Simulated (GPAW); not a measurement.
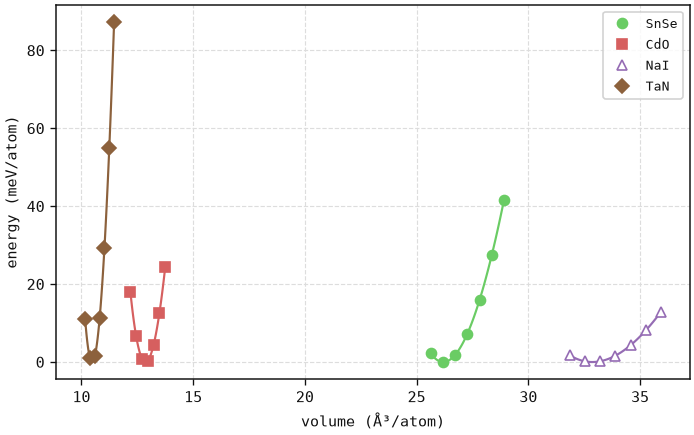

The picture above shows the energy against volume, with one curve for each compound, for CdO, NaI, SnSe and TaN (all in space group Fm-3m (No. 225)).

Calculation (GPAW 26.7.0): PAW DFT in plane waves, on a grid or in atomic orbitals, no spin polarisation; energies at scaled volumes of the given cell, shape and fractions fixed, counted from the fit's minimum, third-order Birch-Murnaghan fit. Level: PBEsol.

occupations Fermi–Dirac; smearing width 0.05 eV; potentials PAW data sets made by gpaw setup for the functional.

Settings that differ: SnSe: wave cutoff 600 eV, k mesh 8×8×8; CdO: wave cutoff 800 eV, k mesh 10×10×10; NaI: wave cutoff 800 eV, k mesh 7×7×7; TaN: wave cutoff 800 eV, k mesh 10×10×10.

### Order the curves by fitted equilibrium volume, smallest first.

TaN 10.479, CdO 12.867, SnSe 26.194, NaI 32.862 Å³/atom.

### Order the curves by fitted bulk modulus, smallest first.

NaI 17.1, SnSe 56.5, CdO 146.5, TaN 356.5 GPa.

The computed values:

SnSe:
```csv
volume (Å³/atom),energy (meV/atom)
25.63,2.19
26.18,0.00
26.73,1.83
27.27,7.27
27.82,15.90
28.36,27.41
28.91,41.48
```

CdO:
```csv
volume (Å³/atom),energy (meV/atom)
12.19,17.96
12.45,6.56
12.71,0.89
12.97,0.36
13.23,4.43
13.49,12.54
13.75,24.30
```

NaI:
```csv
volume (Å³/atom),energy (meV/atom)
31.86,1.71
32.54,0.17
33.22,0.21
33.90,1.64
34.58,4.32
35.25,8.10
35.93,12.85
```

TaN:
```csv
volume (Å³/atom),energy (meV/atom)
10.16,11.11
10.38,1.03
10.60,1.45
10.81,11.22
11.03,29.29
11.25,54.96
11.46,87.27
```

Cost: 4 timed runs behind this (PBEsol equation of state; inputs of 2 atoms) took 99 s to 2.5 min of wall time each, on one thread of various Arm Neoverse and Intel Xeon processors. The hosts were shared, so the times are rough.
